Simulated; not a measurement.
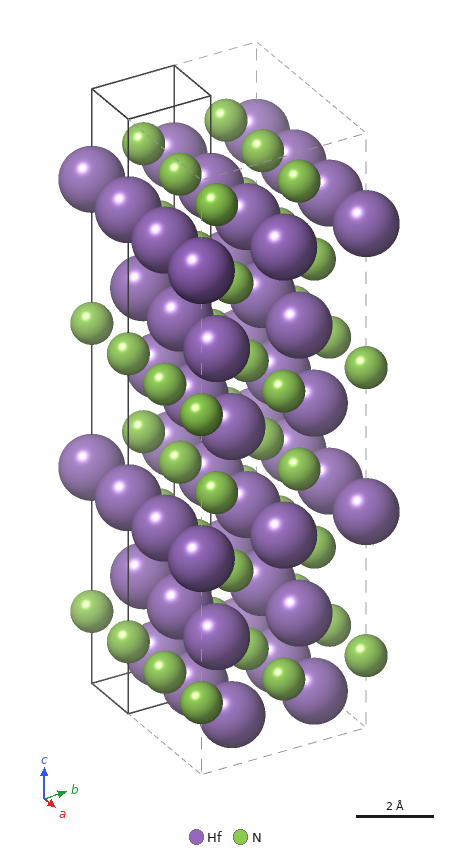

Drawn in the spheres-only manner and seen slightly off an axis. The picture spans 3×2×1 cells, one conventional unit cell being drawn with solid lines. Cell: a = 3.183 Å, b = 3.183 Å, c = 16.094 Å, α = 90.00°, β = 90.00°, γ = 120.00°.

Summary of the structure:

- The solid is HfN.
- Its lattice is primitive hexagonal, its space group P3m1 (No. 156).
- Counting shared atoms by their share gives 6 Hf, 6 N, or 12 atoms.

It goes back to a structure as deposited in the Crystallography Open Database. The crystal was then opened or pressed together across a cut. The program was used for an electronic-structure calculation on it.

At this level of theory the run's own cell isn't at rest (stretched, at -5 GPa and forces up to 2.3 eV/Å), so its distances can differ from those at equilibrium, the more so the softer the solid.

Timing: the PBEsol single point behind this (12 atoms in its input) took 3.4 min on 2 threads of Intel Xeon Platinum 8375C (Ice Lake), with a peak memory of 2 GiB. The host was shared with other jobs. The program was a development build.
